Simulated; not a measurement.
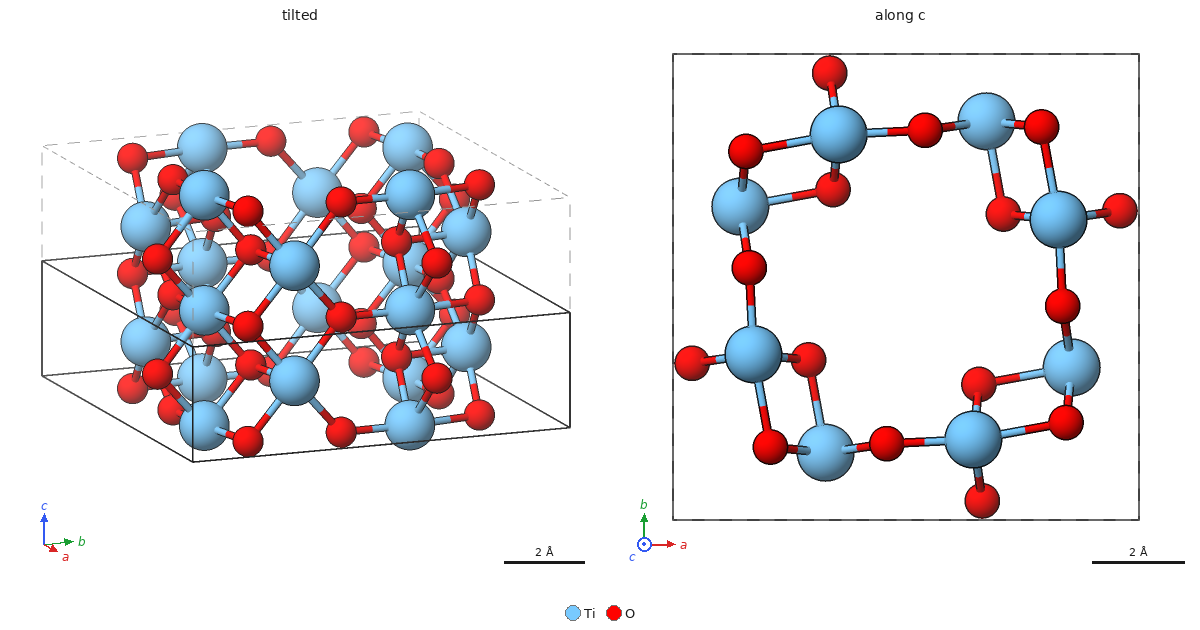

The image is a ball-and-stick drawing of a crystal, viewed slightly off an axis and along the c axis. The drawing covers 1×1×2 cells, and the solid lines enclose one conventional unit cell.

What can be read from this drawing?

- The solid is TiO₂.
- The symmetry is that of I4/m (No. 87), on a body-centred tetragonal lattice.
- The cell has 24 atoms, namely 8 Ti, 16 O.
- The coordination shell of Ti holds six O in a distorted octahedral arrangement at about 1.9 to 2.1 Å. O is linked to three Ti at about 1.9 to 2.1 Å. Some metal-metal contacts may not be counted.
- The bonds build a three-dimensional framework.

The cell started as a structure listed in the Materials Project. Earlier steps of the study may have refined or changed the cell and positions. A calculation with the program used it as input.

Cost: a run of the calculation behind this (12 atoms in its input) took 53 s (wall time) on one thread of Intel Xeon 6975P-C (Granite Rapids). The host was shared, so the time is rough. The program was a development build.
